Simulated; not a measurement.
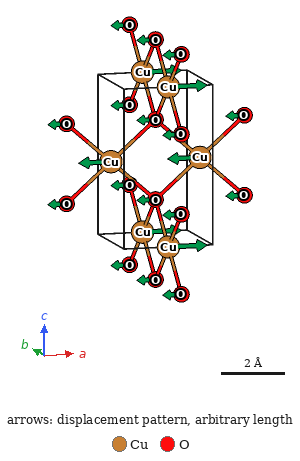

The lowest optical mode of solid CuO, space group P4₂/mmc (No. 131), at the zone centre. Displacements are drawn as green arrows; their common scale and sign are arbitrary. The picture is a ball-and-stick view of the cell of the calculation, seen slightly off an axis.

These are results of DFT PBE, scalar-relativistic, plane waves, PAW, not measurements.

The input:
```yaml
crystal:
  lattice:
    - [2.0834626875, -2.0840331853, 0.0]
    - [2.0834626875, 2.0840331853, 0.0]
    - [0.0, 0.0, 5.1589519496]
  atoms:
    - { symbol: Cu, position: [0.0, 0.5, 0.5] }
    - { symbol: Cu, position: [0.5, 0.0, 0.0] }
    - { symbol: O, position: [0.5, 0.5, 0.75] }
    - { symbol: O, position: [0.5, 0.5, 0.25] }
basis:
  ecutwfc: 420
kpoints:
  mp_grid: { grid: [16, 16, 10] }
hamiltonian:
  xc: pbe
scf:
  occupations: { method: fermi_dirac, width: 0.15 }
output:
  eigenvalues: true
phonons:
  method: dfpt
  eigenvectors: true
```

Command:
```bash
dft run input.yaml --threads 1 --pin off --max-ram 2560MiB --backend cpu --events-out ev --progress --plain --runs-dir out
```

The frequencies depend somewhat on the k-mesh and the smearing.

Is this crystal at a minimum with respect to the drawn distortion?

Answer. Yes: this softest mode has a real frequency, and so have all others here. That speaks for this wave vector alone: the rest of the zone isn't judged here. This is the E_u mode (doubly degenerate; one member of the set is drawn) at 171 cm⁻¹, the lowest optical level, infrared-active by symmetry. All motion is along a; it mainly bends the Cu–O bonds; the kinetic energy is shared as Cu 95 %, O 5 %. In this calculation the crystal has no gap, so free carriers would screen its infrared response.
